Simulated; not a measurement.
# Geometry relaxation, with input and output: Ti24H4C (part 4 of 4)

The same run, continued: Ti24H4C (slab, 29 atoms in the cell); DFT PBE, scalar-relativistic, plane waves, PAW, no spin polarisation; cutoff 420 eV, 5×3×1 k-mesh, Gaussian smearing of 0.1 eV. The structure derives from an entry of the Crystallography Open Database. The input holds or restrains some coordinates. It belongs to a series of runs on one base structure; here: CH4 put at a hollow Ti-Ti-Ti site.

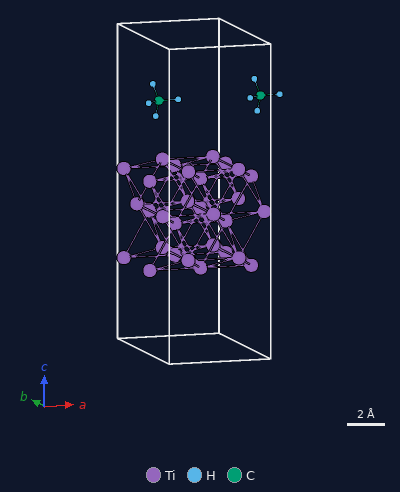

**Figure 1.** The geometry at step 12 of the log (ball-and-stick view of the cell of the calculation, with the vacuum cut short, seen slightly off an axis).

Trajectory as extended XYZ, continued
```
29
Lattice="5.8769 0.0000 0.0000 0.0000 9.3013 0.0000 0.0000 0.0000 26.3875" Properties=species:S:1:pos:R:3:forces:R:3 step=8 energy=-60294.01346
Ti    2.9385    3.4880    8.5000    0.0000   0.0033   0.3304
Ti    2.9385    8.1386    8.5000    0.0000  -0.0033   0.3306
Ti    0.0000    3.4880    8.5000    0.0000   0.0043   0.3314
Ti    0.0000    8.1386    8.5000    0.0000  -0.0033   0.3323
Ti    4.4077    1.1627    9.3483    0.0032   0.0005   0.0572
Ti    4.4077    5.8133    9.3483    0.0027  -0.0003   0.0639
Ti    1.4692    1.1627    9.3483   -0.0031   0.0005   0.0572
Ti    1.4692    5.8133    9.3483   -0.0027  -0.0003   0.0639
Ti    4.4077    3.4880   11.0448   -0.0001   0.0033  -0.4007
Ti    4.4077    8.1386   11.0448    0.0003  -0.0033  -0.3951
Ti    1.4692    3.4880   11.0448    0.0001   0.0032  -0.4007
Ti    1.4692    8.1386   11.0448   -0.0002  -0.0033  -0.3952
Ti    0.0000    1.1618   11.8569    0.0001   0.0007  -0.0012
Ti    0.0000    5.8130   11.8654    0.0001   0.0009  -0.0024
Ti    2.9385    1.1632   11.8539   -0.0001  -0.0019   0.0063
Ti    2.9384    5.8134   11.8632    0.0000   0.0024   0.0027
Ti    0.0000    3.4848   13.4768    0.0003   0.0006   0.0135
Ti    0.0000    8.1415   13.4785    0.0003  -0.0010   0.0119
Ti    2.9385    3.4860   13.4864   -0.0003  -0.0031   0.0055
Ti    2.9385    8.1418   13.4878   -0.0002   0.0031   0.0017
Ti    1.4782    1.1637   14.2865    0.0104   0.0002  -0.0054
Ti    1.4762    5.8144   14.2802    0.0063   0.0003  -0.0036
Ti    4.3989    1.1636   14.2864   -0.0104   0.0004  -0.0050
Ti    4.4008    5.8143   14.2800   -0.0063   0.0002  -0.0032
H    -0.0043    2.2873   17.2227    0.0006  -0.0468   0.1164
C    -0.0021    1.9151   18.2608   -0.0185   0.0820  -0.0515
H    -0.8379    1.2200   18.4068    0.0278   0.0350  -0.0064
H     0.9426    1.3974   18.4642   -0.0188   0.0181  -0.0058
H    -0.1086    2.7717   18.9411    0.0082  -0.0956  -0.0534
29
Lattice="5.8769 0.0000 0.0000 0.0000 9.3013 0.0000 0.0000 0.0000 26.3875" Properties=species:S:1:pos:R:3:forces:R:3 step=9 energy=-60294.01466
Ti    2.9385    3.4880    8.5000    0.0000   0.0028   0.3303
Ti    2.9385    8.1386    8.5000    0.0000  -0.0028   0.3307
Ti    0.0000    3.4880    8.5000    0.0000   0.0042   0.3318
Ti    0.0000    8.1386    8.5000    0.0000  -0.0031   0.3324
Ti    4.4077    1.1627    9.3483    0.0037   0.0003   0.0586
Ti    4.4077    5.8133    9.3483    0.0030  -0.0001   0.0636
Ti    1.4692    1.1627    9.3483   -0.0036   0.0003   0.0586
Ti    1.4692    5.8133    9.3483   -0.0029  -0.0001   0.0636
Ti    4.4077    3.4880   11.0448    0.0013   0.0036  -0.3925
Ti    4.4077    8.1386   11.0448    0.0023  -0.0018  -0.3889
Ti    1.4692    3.4880   11.0448   -0.0012   0.0035  -0.3928
Ti    1.4692    8.1386   11.0448   -0.0021  -0.0018  -0.3890
Ti    0.0001    1.1620   11.8580   -0.0001   0.0005  -0.0005
Ti    0.0000    5.8134   11.8654   -0.0002  -0.0010  -0.0007
Ti    2.9385    1.1629   11.8548    0.0001   0.0023  -0.0056
Ti    2.9384    5.8141   11.8631    0.0001  -0.0027  -0.0041
Ti    0.0001    3.4855   13.4806   -0.0003   0.0000  -0.0133
Ti    0.0001    8.1416   13.4822   -0.0003  -0.0001  -0.0133
Ti    2.9384    3.4859   13.4878    0.0003   0.0017  -0.0010
Ti    2.9385    8.1424   13.4884    0.0003  -0.0019   0.0005
Ti    1.4811    1.1640   14.2850    0.0076   0.0005   0.0085
Ti    1.4779    5.8150   14.2790    0.0032  -0.0001   0.0075
Ti    4.3960    1.1640   14.2851   -0.0075   0.0007   0.0083
Ti    4.3991    5.8148   14.2789   -0.0032  -0.0001   0.0070
H    -0.0069    2.3285   17.2396    0.0000  -0.0302   0.0668
C    -0.0044    1.8936   18.2509   -0.0145   0.0591  -0.0132
H    -0.8382    1.1890   18.3533    0.0151   0.0216  -0.0038
H     0.9410    1.3664   18.4227   -0.0073   0.0101  -0.0032
H    -0.1133    2.7035   18.9845    0.0062  -0.0658  -0.0464
29
Lattice="5.8769 0.0000 0.0000 0.0000 9.3013 0.0000 0.0000 0.0000 26.3875" Properties=species:S:1:pos:R:3:forces:R:3 step=10 energy=-60294.01520
Ti    2.9385    3.4880    8.5000    0.0000   0.0023   0.3302
Ti    2.9385    8.1386    8.5000    0.0000  -0.0022   0.3304
Ti    0.0000    3.4880    8.5000    0.0000   0.0044   0.3318
Ti    0.0000    8.1386    8.5000    0.0000  -0.0033   0.3324
Ti    4.4077    1.1627    9.3483    0.0047   0.0005   0.0614
Ti    4.4077    5.8133    9.3483    0.0036  -0.0003   0.0650
Ti    1.4692    1.1627    9.3483   -0.0046   0.0005   0.0614
Ti    1.4692    5.8133    9.3483   -0.0036  -0.0003   0.0650
Ti    4.4077    3.4880   11.0448    0.0019   0.0037  -0.3958
Ti    4.4077    8.1386   11.0448    0.0024  -0.0010  -0.3914
Ti    1.4692    3.4880   11.0448   -0.0017   0.0036  -0.3959
Ti    1.4692    8.1386   11.0448   -0.0022  -0.0009  -0.3912
Ti    0.0000    1.1624   11.8594    0.0001  -0.0015   0.0022
Ti    0.0000    5.8133   11.8657    0.0001   0.0006   0.0034
Ti    2.9385    1.1634   11.8550   -0.0001  -0.0014   0.0007
Ti    2.9385    5.8137   11.8629   -0.0001   0.0010   0.0011
Ti    0.0001    3.4858   13.4787    0.0001   0.0006  -0.0012
Ti    0.0001    8.1419   13.4803    0.0001  -0.0005  -0.0009
Ti    2.9385    3.4867   13.4887   -0.0001  -0.0008   0.0049
Ti    2.9385    8.1422   13.4891   -0.0001   0.0006   0.0054
Ti    1.4846    1.1645   14.2880    0.0076   0.0003  -0.0042
Ti    1.4792    5.8153   14.2815    0.0042   0.0001  -0.0049
Ti    4.3926    1.1646   14.2881   -0.0076   0.0005  -0.0039
Ti    4.3977    5.8151   14.2814   -0.0042   0.0002  -0.0048
H    -0.0100    2.3724   17.2629   -0.0010  -0.0508   0.0967
C    -0.0069    1.8676   18.2422   -0.0239   0.0748   0.0042
H    -0.8380    1.1531   18.2948    0.0276   0.0410  -0.0058
H     0.9399    1.3319   18.3784   -0.0139   0.0207  -0.0057
H    -0.1196    2.6230   19.0334    0.0107  -0.0924  -0.0905
29
Lattice="5.8769 0.0000 0.0000 0.0000 9.3013 0.0000 0.0000 0.0000 26.3875" Properties=species:S:1:pos:R:3:forces:R:3 step=11 energy=-60294.01584
Ti    2.9385    3.4880    8.5000    0.0000   0.0024   0.3301
Ti    2.9385    8.1386    8.5000    0.0000  -0.0022   0.3304
Ti    0.0000    3.4880    8.5000    0.0000   0.0046   0.3317
Ti    0.0000    8.1386    8.5000    0.0000  -0.0034   0.3324
Ti    4.4077    1.1627    9.3483    0.0052   0.0003   0.0602
Ti    4.4077    5.8133    9.3483    0.0040  -0.0002   0.0640
Ti    1.4692    1.1627    9.3483   -0.0051   0.0003   0.0603
Ti    1.4692    5.8133    9.3483   -0.0040  -0.0002   0.0640
Ti    4.4077    3.4880   11.0448    0.0021   0.0036  -0.3948
Ti    4.4077    8.1386   11.0448    0.0027  -0.0013  -0.3905
Ti    1.4692    3.4880   11.0448   -0.0019   0.0034  -0.3950
Ti    1.4692    8.1386   11.0448   -0.0025  -0.0011  -0.3903
Ti    0.0001    1.1621   11.8594    0.0000   0.0005  -0.0005
Ti    0.0000    5.8135   11.8657    0.0000  -0.0005  -0.0002
Ti    2.9385    1.1631   11.8545    0.0000   0.0004  -0.0003
Ti    2.9384    5.8139   11.8626    0.0000  -0.0005  -0.0003
Ti    0.0001    3.4858   13.4783   -0.0001   0.0003  -0.0032
Ti    0.0001    8.1420   13.4801    0.0000  -0.0002  -0.0028
Ti    2.9385    3.4866   13.4891    0.0001  -0.0005   0.0004
Ti    2.9385    8.1423   13.4898    0.0001   0.0004   0.0006
Ti    1.4856    1.1646   14.2867    0.0082   0.0003   0.0012
Ti    1.4798    5.8153   14.2801    0.0046   0.0001   0.0013
Ti    4.3916    1.1648   14.2868   -0.0082   0.0005   0.0011
Ti    4.3971    5.8152   14.2799   -0.0046   0.0001   0.0013
H    -0.0113    2.3862   17.2761   -0.0002  -0.0310   0.0480
C    -0.0077    1.8583   18.2411   -0.0106   0.0376  -0.0056
H    -0.8370    1.1419   18.2754    0.0125   0.0194  -0.0029
H     0.9404    1.3226   18.3650   -0.0068   0.0103  -0.0031
H    -0.1228    2.5925   19.0487    0.0046  -0.0436  -0.0380
29
Lattice="5.8769 0.0000 0.0000 0.0000 9.3013 0.0000 0.0000 0.0000 26.3875" Properties=species:S:1:pos:R:3:forces:R:3 step=12 energy=-60294.01638
Ti    2.9385    3.4880    8.5000    0.0000   0.0023   0.3298
Ti    2.9385    8.1386    8.5000    0.0000  -0.0021   0.3301
Ti    0.0000    3.4880    8.5000    0.0000   0.0049   0.3316
Ti    0.0000    8.1386    8.5000    0.0000  -0.0036   0.3323
Ti    4.4077    1.1627    9.3483    0.0061   0.0004   0.0602
Ti    4.4077    5.8133    9.3483    0.0047  -0.0003   0.0643
Ti    1.4692    1.1627    9.3483   -0.0060   0.0004   0.0602
Ti    1.4692    5.8133    9.3483   -0.0047  -0.0002   0.0644
Ti    4.4077    3.4880   11.0448    0.0031   0.0040  -0.3965
Ti    4.4077    8.1386   11.0448    0.0037  -0.0012  -0.3915
Ti    1.4692    3.4880   11.0448   -0.0029   0.0039  -0.3967
Ti    1.4692    8.1386   11.0448   -0.0034  -0.0010  -0.3912
Ti    0.0001    1.1624   11.8597    0.0001  -0.0010   0.0010
Ti    0.0000    5.8134   11.8662    0.0000   0.0010   0.0017
Ti    2.9385    1.1634   11.8540   -0.0001  -0.0010  -0.0002
Ti    2.9384    5.8138   11.8624   -0.0001   0.0007   0.0001
Ti    0.0001    3.4859   13.4772    0.0001   0.0004   0.0002
Ti    0.0001    8.1424   13.4792    0.0002  -0.0007  -0.0007
Ti    2.9385    3.4868   13.4892   -0.0001  -0.0001   0.0054
Ti    2.9386    8.1426   13.4900   -0.0001  -0.0001   0.0047
Ti    1.4889    1.1650   14.2872    0.0070   0.0000  -0.0016
Ti    1.4817    5.8155   14.2807    0.0041   0.0002  -0.0021
Ti    4.3884    1.1653   14.2873   -0.0070   0.0001  -0.0013
Ti    4.3953    5.8154   14.2805   -0.0041   0.0003  -0.0020
H    -0.0151    2.3850   17.2881   -0.0005  -0.0055   0.0072
C    -0.0101    1.8288   18.2352   -0.0028   0.0047  -0.0026
H    -0.8359    1.1084   18.2462    0.0024   0.0025  -0.0012
H     0.9405    1.2947   18.3435   -0.0004   0.0005  -0.0003
H    -0.1298    2.5356   19.0643    0.0007  -0.0095  -0.0053
29
Lattice="5.8769 0.0000 0.0000 0.0000 9.3013 0.0000 0.0000 0.0000 26.3875" Properties=species:S:1:pos:R:3:forces:R:3 step=13 energy=-60294.01688
Ti    2.9385    3.4880    8.5000    0.0001   0.0020   0.3291
Ti    2.9385    8.1386    8.5000    0.0000  -0.0016   0.3293
Ti    0.0000    3.4880    8.5000   -0.0001   0.0059   0.3314
Ti    0.0000    8.1386    8.5000    0.0000  -0.0045   0.3320
Ti    4.4077    1.1627    9.3483    0.0100   0.0001   0.0611
Ti    4.4077    5.8133    9.3483    0.0080  -0.0001   0.0657
Ti    1.4692    1.1627    9.3483   -0.0098   0.0001   0.0611
Ti    1.4692    5.8133    9.3483   -0.0080   0.0001   0.0657
Ti    4.4077    3.4880   11.0448    0.0065   0.0047  -0.3899
Ti    4.4077    8.1386   11.0448    0.0069  -0.0017  -0.3872
Ti    1.4692    3.4880   11.0448   -0.0062   0.0045  -0.3905
Ti    1.4692    8.1386   11.0448   -0.0065  -0.0014  -0.3870
Ti    0.0001    1.1619   11.8619   -0.0003   0.0049  -0.0052
Ti    0.0000    5.8141   11.8686   -0.0003  -0.0040  -0.0049
Ti    2.9385    1.1629   11.8523    0.0003   0.0041  -0.0018
Ti    2.9384    5.8144   11.8619    0.0003  -0.0033  -0.0023
Ti    0.0001    3.4861   13.4757   -0.0005  -0.0018  -0.0063
Ti    0.0002    8.1429   13.4775   -0.0006   0.0010  -0.0043
Ti    2.9384    3.4875   13.4940    0.0005  -0.0016  -0.0097
Ti    2.9386    8.1428   13.4946    0.0006   0.0015  -0.0069
Ti    1.5007    1.1656   14.2867    0.0033   0.0002   0.0070
Ti    1.4884    5.8164   14.2798    0.0049  -0.0005   0.0067
Ti    4.3767    1.1663   14.2871   -0.0033   0.0002   0.0071
Ti    4.3886    5.8163   14.2797   -0.0049  -0.0005   0.0059
H    -0.0288    2.3660   17.3158   -0.0077  -0.0771   0.1136
C    -0.0192    1.7202   18.2089   -0.0429   0.0702   0.0134
H    -0.8329    0.9849   18.1469    0.0497   0.0639  -0.0008
H     0.9400    1.1919   18.2703   -0.0211   0.0239   0.0040
H    -0.1550    2.3429   19.1065    0.0209  -0.0891  -0.1364
29
Lattice="5.8769 0.0000 0.0000 0.0000 9.3013 0.0000 0.0000 0.0000 26.3875" Properties=species:S:1:pos:R:3:forces:R:3 step=14 energy=-60294.01763
Ti    2.9385    3.4880    8.5000    0.0000   0.0023   0.3289
Ti    2.9385    8.1386    8.5000   -0.0001  -0.0020   0.3293
Ti    0.0000    3.4880    8.5000    0.0000   0.0058   0.3317
Ti    0.0000    8.1386    8.5000    0.0000  -0.0044   0.3323
Ti    4.4077    1.1627    9.3483    0.0093   0.0005   0.0597
Ti    4.4077    5.8133    9.3483    0.0076  -0.0004   0.0639
Ti    1.4692    1.1627    9.3483   -0.0090   0.0005   0.0598
Ti    1.4692    5.8133    9.3483   -0.0075  -0.0003   0.0640
Ti    4.4077    3.4880   11.0448    0.0062   0.0046  -0.3982
Ti    4.4077    8.1386   11.0448    0.0069  -0.0013  -0.3915
Ti    1.4692    3.4880   11.0448   -0.0059   0.0043  -0.3980
Ti    1.4692    8.1386   11.0448   -0.0065  -0.0008  -0.3905
Ti    0.0000    1.1629   11.8606    0.0004  -0.0053   0.0029
Ti    0.0000    5.8130   11.8676    0.0005   0.0048   0.0039
Ti    2.9386    1.1638   11.8520   -0.0004  -0.0047  -0.0009
Ti    2.9385    5.8136   11.8613   -0.0005   0.0045   0.0007
Ti    0.0000    3.4856   13.4743    0.0006   0.0006   0.0050
Ti    0.0000    8.1430   13.4764    0.0006  -0.0002   0.0018
Ti    2.9386    3.4868   13.4911   -0.0006   0.0018   0.0100
Ti    2.9387    8.1431   13.4924   -0.0006  -0.0016   0.0064
Ti    1.5002    1.1657   14.2880    0.0025  -0.0006  -0.0040
Ti    1.4889    5.8158   14.2807    0.0028   0.0004  -0.0047
Ti    4.3772    1.1663   14.2885   -0.0025  -0.0006  -0.0036
Ti    4.3881    5.8158   14.2804   -0.0028   0.0004  -0.0039
H    -0.0287    2.3637   17.3106   -0.0034  -0.0287   0.0385
C    -0.0192    1.7244   18.2050   -0.0121   0.0189  -0.0010
H    -0.8314    0.9898   18.1462    0.0139   0.0217  -0.0022
H     0.9403    1.1986   18.2716   -0.0065   0.0102   0.0016
H    -0.1566    2.3514   19.0951    0.0072  -0.0304  -0.0422
29
Lattice="5.8769 0.0000 0.0000 0.0000 9.3013 0.0000 0.0000 0.0000 26.3875" Properties=species:S:1:pos:R:3:forces:R:3 step=15 energy=-60294.01777
Ti    2.9385    3.4880    8.5000    0.0001   0.0037   0.3270
Ti    2.9385    8.1386    8.5000    0.0000  -0.0033   0.3274
Ti    0.0000    3.4880    8.5000   -0.0001   0.0045   0.3314
Ti    0.0000    8.1386    8.5000    0.0000  -0.0034   0.3321
Ti    4.4077    1.1627    9.3483    0.0125   0.0004   0.0588
Ti    4.4077    5.8133    9.3483    0.0114  -0.0003   0.0651
Ti    1.4692    1.1627    9.3483   -0.0123   0.0004   0.0590
Ti    1.4692    5.8133    9.3483   -0.0114  -0.0001   0.0652
Ti    4.4077    3.4880   11.0448    0.0094   0.0048  -0.3934
Ti    4.4077    8.1386   11.0448    0.0101  -0.0019  -0.3888
Ti    1.4692    3.4880   11.0448   -0.0090   0.0046  -0.3936
Ti    1.4692    8.1386   11.0448   -0.0094  -0.0014  -0.3880
Ti    0.0001    1.1624   11.8618   -0.0001   0.0003  -0.0028
Ti    0.0000    5.8137   11.8699    0.0000   0.0004   0.0083
Ti    2.9386    1.1632   11.8502    0.0000  -0.0013   0.0038
Ti    2.9384    5.8138   11.8602   -0.0001  -0.0005  -0.0109
Ti    0.0001    3.4849   13.4699   -0.0001   0.0090   0.0116
Ti    0.0002    8.1440   13.4719   -0.0002  -0.0114   0.0096
Ti    2.9385    3.4872   13.4975    0.0000  -0.0080  -0.0055
Ti    2.9387    8.1417   13.4984    0.0000   0.0125  -0.0059
Ti    1.5095    1.1648   14.2877    0.0026   0.0009  -0.0004
Ti    1.5068    5.8160   14.2811   -0.0141  -0.0011  -0.0009
Ti    4.3680    1.1656   14.2883   -0.0026   0.0006  -0.0008
Ti    4.3702    5.8159   14.2809    0.0142  -0.0011  -0.0012
H    -0.0341    2.3495   17.3049    0.0001  -0.0007   0.0012
C    -0.0213    1.7081   18.1961   -0.0006  -0.0019  -0.0031
H    -0.8307    0.9717   18.1348   -0.0003  -0.0020  -0.0009
H     0.9405    1.1871   18.2611    0.0005  -0.0014  -0.0010
H    -0.1608    2.3311   19.0867   -0.0006  -0.0023  -0.0031
29
Lattice="5.8769 0.0000 0.0000 0.0000 9.3013 0.0000 0.0000 0.0000 26.3875" Properties=species:S:1:pos:R:3:forces:R:3 step=16 energy=-60294.01830
Ti    2.9385    3.4880    8.5000    0.0000   0.0036   0.3285
Ti    2.9385    8.1386    8.5000    0.0000  -0.0033   0.3287
Ti    0.0000    3.4880    8.5000   -0.0001   0.0050   0.3312
Ti    0.0000    8.1386    8.5000    0.0000  -0.0036   0.3315
Ti    4.4077    1.1627    9.3483    0.0131   0.0002   0.0603
Ti    4.4077    5.8133    9.3483    0.0141  -0.0001   0.0646
Ti    1.4692    1.1627    9.3483   -0.0128   0.0002   0.0604
Ti    1.4692    5.8133    9.3483   -0.0141   0.0000   0.0647
Ti    4.4077    3.4880   11.0448    0.0129   0.0047  -0.3906
Ti    4.4077    8.1386   11.0448    0.0140  -0.0018  -0.3881
Ti    1.4692    3.4880   11.0448   -0.0127   0.0043  -0.3910
Ti    1.4692    8.1386   11.0448   -0.0135  -0.0012  -0.3875
Ti    0.0001    1.1623   11.8621   -0.0001   0.0016   0.0065
Ti    0.0000    5.8139   11.8719   -0.0003  -0.0033  -0.0084
Ti    2.9386    1.1628   11.8506    0.0002   0.0045  -0.0069
Ti    2.9384    5.8142   11.8580    0.0004  -0.0015   0.0092
Ti    0.0001    3.4868   13.4740   -0.0001  -0.0130  -0.0071
Ti    0.0001    8.1416   13.4752    0.0000   0.0146  -0.0037
Ti    2.9385    3.4857   13.4951    0.0002   0.0127   0.0009
Ti    2.9387    8.1446   13.4958    0.0000  -0.0158   0.0036
Ti    1.5104    1.1653   14.2884   -0.0047   0.0002   0.0000
Ti    1.5013    5.8159   14.2806   -0.0042   0.0003   0.0002
Ti    4.3671    1.1660   14.2890    0.0048   0.0002  -0.0001
Ti    4.3756    5.8159   14.2803    0.0042   0.0002   0.0000
H    -0.0379    2.3394   17.3064   -0.0016  -0.0036   0.0008
C    -0.0244    1.6753   18.1808   -0.0014  -0.0050  -0.0041
H    -0.8284    0.9349   18.0981    0.0002   0.0021  -0.0024
H     0.9404    1.1586   18.2359    0.0011   0.0009   0.0006
H    -0.1712    2.2743   19.0866    0.0006  -0.0029  -0.0018
```

Results in brief

```json
{"quantity": "outcome", "value": "converged under the restraints of the input"}
{"quantity": "electrons treated", "value": "296"}
{"quantity": "free energy", "value": "−60294.0183 eV"}
{"quantity": "work function, top face", "value": "3.76 eV"}
{"quantity": "work function, bottom face", "value": "3.75 eV"}
{"quantity": "Fermi energy", "value": "1.406 eV"}
{"quantity": "gap on the k-point mesh", "value": "none (metallic)"}
{"quantity": "final volume", "value": "1442.41 Å³"}
{"quantity": "work function (upper face)", "value": "3.76 eV"}
{"quantity": "largest force (length of the vector) at the end, held atoms and coordinates included", "value": "0.391 eV/Å"}
{"quantity": "hardware", "value": "4 threads of Arm Neoverse V2, 24 GiB of memory available, shared host"}
{"quantity": "wall time", "value": "22 min (CPU time 83 min)"}
{"quantity": "peak memory", "value": "5 GiB"}
```

Notes

The program warns: the exchange-correlation potential is rough where the density is thin.
